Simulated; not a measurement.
C28N (cell with a defect)

```
C N
1.0
     6.16633    2.13608    0.00000
    -1.23327   -6.40824    0.00000
     0.00000    0.00000   -8.46545
C N
28 1
Direct
  0.15040 0.72764 0.77295
  0.57911 0.87049 0.77292
  0.29336 0.44191 0.77263
  0.00756 0.01324 0.77397
  0.72202 0.58483 0.77313
  0.43615 0.15616 0.77263
  0.86474 0.29893 0.77286
  0.14067 0.69549 0.22493
  0.56530 0.83813 0.22809
  0.28353 0.41014 0.22278
  0.00654 0.98709 0.26247
  0.70880 0.54484 0.23023
  0.42699 0.12084 0.22031
  0.85675 0.26746 0.22738
  0.10283 0.48953 0.77264
  0.53150 0.63241 0.77276
  0.24557 0.20366 0.77312
  0.96003 0.77531 0.77367
  0.67432 0.34671 0.77266
  0.38860 0.91805 0.77268
  0.81720 0.06091 0.77339
  0.33082 0.64910 0.22024
  0.75112 0.78270 0.26214
  0.47429 0.35978 0.22278
  0.19247 0.93178 0.22839
  0.90114 0.50246 0.22736
  0.61717 0.07447 0.22485
  0.04905 0.22504 0.23049
  0.87830 0.88476 0.40908
```

Computed without spin polarisation.

Computed with DFT PBE, scalar-relativistic, plane waves, PAW.

### What will maps of the valence pseudo-density and electron localisation function show?

C–C (1.42 Å): ρ at the midpoint is about 2 e/Å³; the ELF peaks at about 0.95 between the atoms.

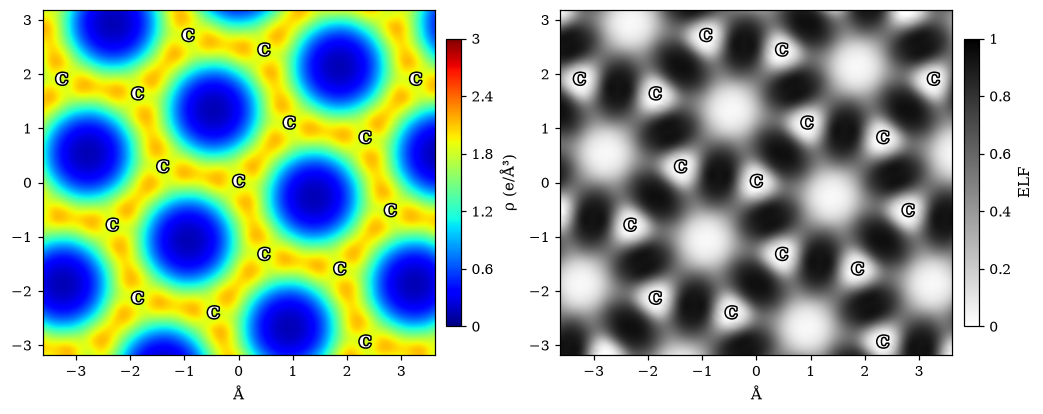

Computed valence pseudo-density and electron localisation function on the (001) plane of the calculation cell, in this order. 

Core electrons are frozen (PAW), and the valence fields are smoothed inside the atomic spheres.

Cost: a run of the PBE relaxation behind this (29 atoms in its input) took 3.4 min on 4 threads of Intel Xeon Platinum 8488C (Sapphire Rapids), with a peak memory of 1.4 GiB. Launch command: `dft run input.yaml --threads 4 --pin off --max-ram 8192MiB --backend cpu --events-out ev --progress --plain --runs-dir out`. The host was shared, so the time is rough. The program was a development build.
